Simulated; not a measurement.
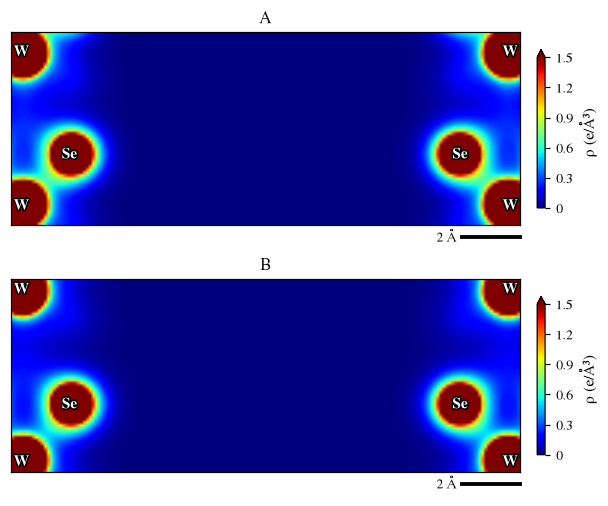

WSe2. The valence electron density of two cells that differ in size and shape, on the (110) plane of each (indices in the axes of the calculation cell), at one length scale and on one colour scale: B has 54.0 Å³ an atom and A 46.3.

Space group Amm2; a cell that goes back to a database of computed crystals (as listed there, or changed since), not necessarily the ambient phase.

All numbers below come from DFT PBEsol, scalar-relativistic, plane waves, PAW.

The density is the valence pseudo-density of a PAW calculation; it isn't the true density close to the nuclei.

What does the compression do to the bonding and the properties?

Answer. From the larger cell to the smaller, one W–Se contact goes from 2.58 to 2.42 Å, and the density at its midpoint from 0.52 to 0.67 e/Å³; the pressure goes from −2.3 to 8 GPa; the Kohn–Sham gap goes from 1.4 eV to 1.0 eV.

Of two timed runs behind this (PBEsol single point; inputs of 3 atoms), the shorter took 56 s of wall time and the longer 59 s, on one thread of Intel Xeon at 2.5 GHz (Skylake/Cascade Lake). The hosts were shared, so the times are rough. The program was a development build.
